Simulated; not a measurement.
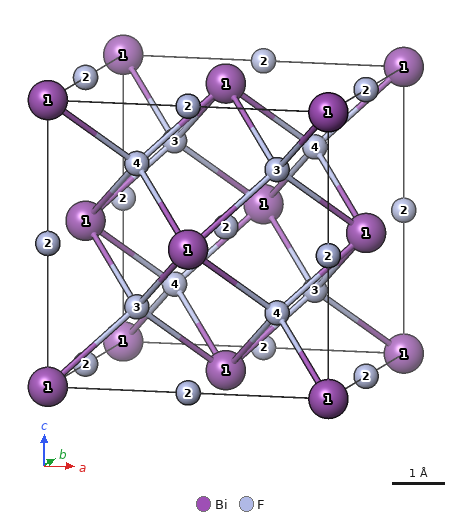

This is a crystal of BiF3 (built on the measured structure type). Style: ball-and-stick. Shown: the conventional cell (4 times the calculation's cell), slightly off an axis. Lengths and directions refer to the drawn axes.

The calculation used DFT, PBE, plane waves, PAW. Set-up: plane-wave cutoff 420 eV; k-point mesh 8 × 8 × 8; occupations fermi dirac; smearing width 0.02 eV; no spin polarisation.

Change: All lengths are scaled by +2.4 % (volume +7.2 %), the atoms keeping their fractional coordinates. No relaxation follows.

Input file:
```yaml
crystal:
  lattice:
    - [0.0, 2.9097701975, 2.9097701975]
    - [2.9097701975, 0.0, 2.9097701975]
    - [2.9097701975, 2.9097701975, 0.0]
  atoms:
    - { symbol: Bi, position: [0.0, 0.0, 0.0] }
    - { symbol: F, position: [0.5, 0.5, 0.5] }
    - { symbol: F, position: [0.25, 0.25, 0.25] }
    - { symbol: F, position: [0.75, 0.75, 0.75] }
kpoints:
  mp_grid: { grid: [8, 8, 8] }
  band_path:
    path:
      - [0.0, 0.0, 0.0]
      - [0.5, 0.0, 0.5]
      - [0.625, 0.25, 0.625]
      - [0.375, 0.375, 0.75]
      - [0.5, 0.5, 0.5]
      - [0.5, 0.25, 0.75]
      - [0.3, 0.0, 0.3]
      - [0.25, -0.5, -0.25]
      - [0.0, 0.291667, 0.291667]
    npoints: 1
hamiltonian:
  xc: pbe
scf:
  occupations: { method: fermi_dirac, width: 0.02 }
  n_extra_bands: 5
output:
  forces: true
  stress: true
  eigenvalues: true
```

Launched with:
```bash
dft run input.yaml --threads 4 --pin off --max-ram 4608MiB --backend cpu --events-out ev --progress --plain --runs-dir out
```

### Predict the response.

The energy falls by 12.4 meV per atom. Pressure: 7.5 GPa before, −2.1 GPa after. All forces vanish by symmetry. Some distances before and after: Bi–F 2.462 → 2.520 Å. The space group stays Fm-3m (No. 225).

The changed structure in the same view:

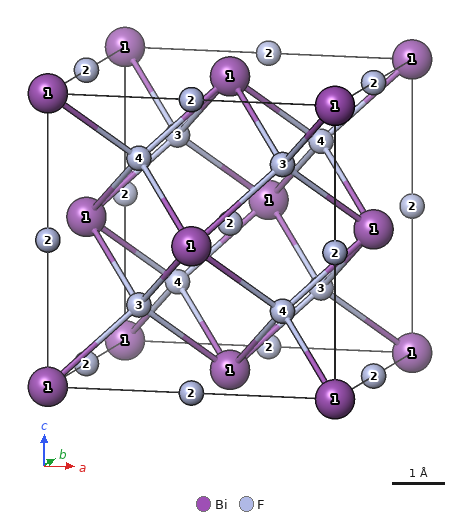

Cost: of two timed runs behind this (PBE single point; inputs of 4 atoms), the shorter took 0.64 s of wall time and the longer 0.65 s, on 4 threads of Arm Neoverse V2. The hosts were shared, and the program was a development build.
